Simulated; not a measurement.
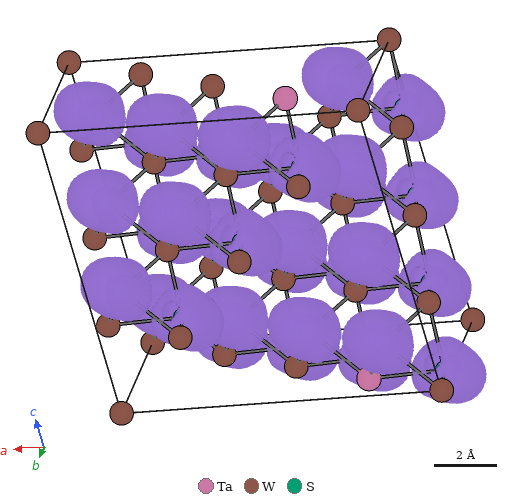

Figure. TaW15S32 (cell with a defect). Isosurface of the electron localisation function at 0.75 (purple), seen at an oblique angle. Only the valence region is drawn (cores and ρ < 0.01 e/Å³ removed). Sticks mark near contacts.

Spin-polarised.

The calculation used DFT PBE, scalar-relativistic, plane waves, PAW.

In a PAW calculation such maps are meaningful between the atoms, not at the nuclei.

```
CELL_PARAMETERS angstrom
-6.37549 3.68089 7.47444
0.00000 -7.36179 7.47444
6.37549 3.68089 7.47444
ATOMIC_POSITIONS crystal
Ta 0.25067 0.75067 0.00067
W 0.50201 0.49879 0.00123
W 0.75060 0.25060 0.00084
W 0.99879 0.75123 0.25201
W 0.99879 0.00201 0.00123
W 0.25123 0.49879 0.25201
W 0.50085 0.25028 0.25085
W 0.75060 0.75084 0.50060
W 0.75028 0.00085 0.25085
W 0.00087 0.50087 0.50035
W 0.25084 0.25060 0.50060
W 0.50201 0.75123 0.74879
W 0.50085 0.00085 0.50028
W 0.75035 0.50087 0.75087
W 0.00087 0.25035 0.75087
W 0.25123 0.00201 0.74879
S 0.65409 0.15409 0.40409
S 0.90299 0.90452 0.40476
S 0.15382 0.65382 0.40388
S 0.40452 0.15476 0.65299
S 0.40452 0.40299 0.40476
S 0.65476 0.90452 0.65299
S 0.90396 0.65395 0.65396
S 0.15382 0.15388 0.90382
S 0.15395 0.40396 0.65396
S 0.40616 0.90616 0.90052
S 0.65388 0.65382 0.90382
S 0.90299 0.15476 0.15452
S 0.90396 0.40396 0.90395
S 0.15052 0.90616 0.15616
S 0.40616 0.65052 0.15616
S 0.65476 0.40299 0.15452
S 0.51390 0.01390 0.26390
S 0.76283 0.76433 0.26461
S 0.01416 0.51416 0.26425
S 0.26433 0.01461 0.51283
S 0.26433 0.26283 0.26461
S 0.51461 0.76433 0.51283
S 0.76411 0.51407 0.51411
S 0.01416 0.01425 0.76416
S 0.01407 0.26411 0.51411
S 0.26562 0.76562 0.75996
S 0.51425 0.51416 0.76416
S 0.76283 0.01461 0.01433
S 0.76411 0.26411 0.76407
S 0.00996 0.76562 0.01562
S 0.26562 0.50996 0.01562
S 0.51461 0.26283 0.01433
```

Q: Where are the electrons localised?

A: The ELF exceeds this value in 32 regions wrapped around S (the valence shell of each), counted in one cell of 48 atoms. Any copies at cell faces, edges or corners count once. Profiles from the grid: W–S (2.41 Å): the ELF peaks at about 0.85 in the valence shell of S, 0.8 Å from its nucleus, and is about 0.50 at the midpoint. Ta–S (2.45 Å): the ELF peaks at about 0.85 in the valence shell of S, 0.8 Å from its nucleus, and is about 0.45 at the midpoint.

Cost: a run of the PBE relaxation behind this (48 atoms in its input) took 3.5 min (wall time) on 4 threads of Intel Xeon Platinum 8559C (Emerald Rapids), with a peak memory of 4.7 GiB. Launch command: `dft run input.yaml --threads 4 --pin off --max-ram 6144MiB --backend cpu --events-out ev --progress --plain --runs-dir out`. The host was shared with other jobs. The program was a development build.
